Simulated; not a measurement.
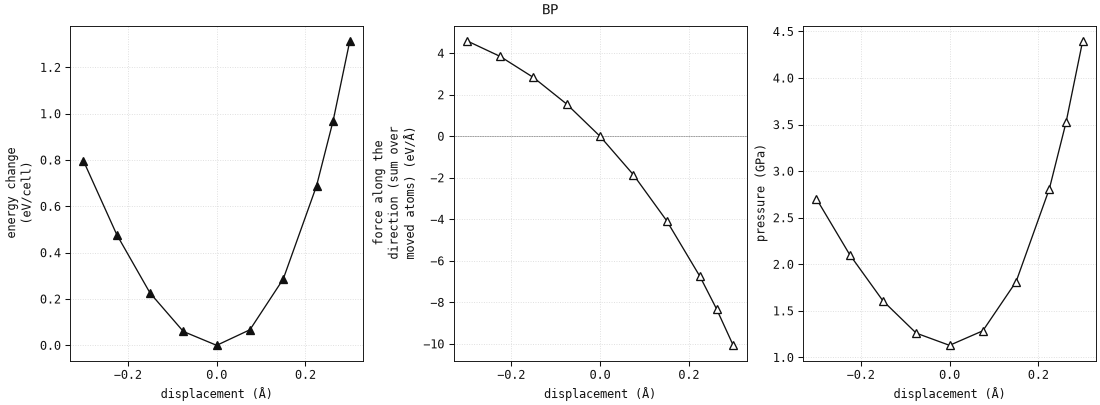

Method: one atom of a crystal moved along a line, all else fixed, by plane-wave density functional theory with PAW datasets, free energies less that of the undisturbed cell, pressure positive in compression; scalar-relativistic. Level: PBE, no spin polarisation.

wave cutoff 420 eV; k mesh 6×6×6; occupations Gaussian; smearing width 0.05 eV; k shift (0, 0, 0) (mesh steps); start as given; moved atom 5; direction (0.5774, 0.5774, 0.5774) (Cartesian unit vector).

Starting cell:
```xyz
8
Lattice="4.5380 0.0000 0.0000 0.0000 -4.5380 0.0000 0.0000 0.0000 -4.5380" Properties=species:S:1:pos:R:3 pbc="T T T"
B     0.0000   -2.2690   -2.2690
B     2.2690    0.0000   -2.2690
B     2.2690   -2.2690    0.0000
B     0.0000    0.0000    0.0000
P     3.4035   -3.4035   -3.4035
P     1.1345   -1.1345   -3.4035
P     1.1345   -3.4035   -1.1345
P     3.4035   -1.1345   -1.1345
```

**Figure.** Energy change, force along the direction (sum over moved atoms) and pressure against displacement for BP, space group F-43m (No. 216).

The energy rises on both sides of the starting structure, which is therefore the lowest of these points. The energy change is 0.80 eV/cell at displacement −0.3000 Å and 1.31 eV/cell at 0.3000 Å; the lowest computed point is at displacement 0.0000 Å (0.00 eV/cell). The force along the direction (sum over moved atoms) falls from 4.6 eV/Å at displacement −0.3000 Å to −10.1 eV/Å at 0.3000 Å, and changes sign near 0.000 Å. The pressure goes from 2.705 GPa at displacement −0.3000 Å to 4.400 GPa at 0.3000 Å, not monotonically, with a low of 1.130 GPa at 0.0000 Å. The harmonic force constant k (E = k x²/2 near the start) is 22.6 eV/Å².

Caveats: reference crystal is not relaxed.

Cost: 10 of the runs behind this (PBE single point; inputs of 8 atoms) took 2.5 to 4.2 s of wall time each (median 3.1 s), on 2 threads of Arm Neoverse V2. Launch command: `dft run input.yaml --threads 2 --pin off --max-ram 5120MiB --backend cpu --events-out ev --progress --plain --runs-dir out`. The hosts were shared, and the program was a development build.
